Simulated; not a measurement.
Consider Mg.

The calculation's input:

```
crystal:
  lattice:
    - [-1.6944, 1.6944, 1.4943]
    - [1.6944, -1.6944, 1.4943]
    - [1.6944, 1.6944, -1.4943]
  atoms:
    - { symbol: Mg, position: [0.0, 0.0, 0.0] }
basis:
  ecutwfc: 520.0
kpoints:
  mp_grid: { grid: [18, 18, 18] }
hamiltonian:
  xc: pbesol
scf:
  occupations: { method: gaussian, width: 0.15 }
output:
  forces: true
  stress: true
  eigenvalues: true
  write_density: true
  write_potential: true
  elf: true
  volumetric_format: npy
```

Run with:

```sh
dft run input.yaml --threads 1 --pin off --max-ram 2048MiB --backend cpu --events-out ev --progress --plain --runs-dir out
```

Below, planes, directions and counts refer to the conventional cell (a = 3.39 Å, b = 3.39 Å, c = 2.99 Å, α = 90.00°, β = 90.00°, γ = 90.00°).

Space group I4/mmm; a cell that goes back to a database of computed crystals (as listed there, or changed since), not necessarily the ambient phase; computed pressure about 17 GPa in this cell.

Level of theory: DFT PBEsol, scalar-relativistic, plane waves, PAW.

**What will maps of the valence pseudo-density and electron localisation function show?**

Mg–Mg (2.82 Å): the density is about 0.13 e/Å³ at the midpoint; the ELF is about 0.50 at the midpoint.
Mg–Mg (2.99 Å): ρ at the midpoint is about 0.14 e/Å³; the ELF peaks at about 0.65 between the atoms.

**Does the calculation give a band gap?**

It is gapless in this calculation (a metal or semimetal).

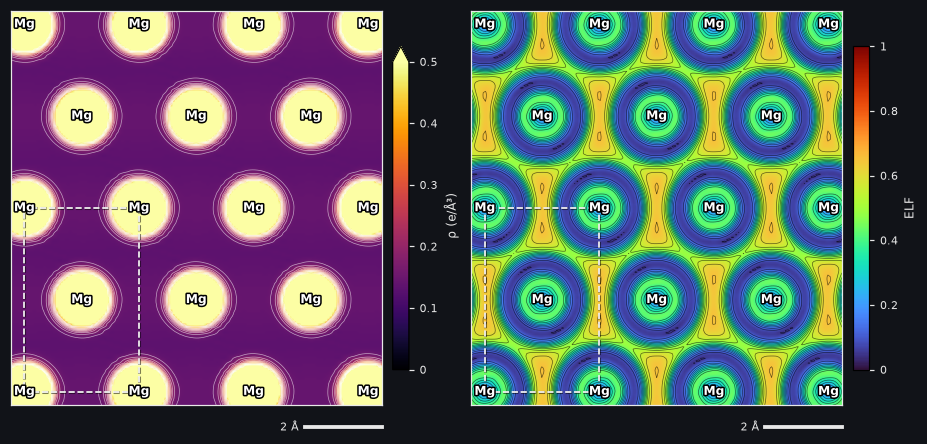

Computed valence pseudo-density and electron localisation function on the (11̄0) plane of the conventional cell, in this order. 

The density is the valence pseudo-density of a PAW calculation; it isn't the true density close to the nuclei.

Time and hardware: the PBEsol single point behind this took 13 s of wall time on one thread of Arm Neoverse N1, with a peak memory of 0.37 GiB. The host was shared with other jobs. The program was a development build.
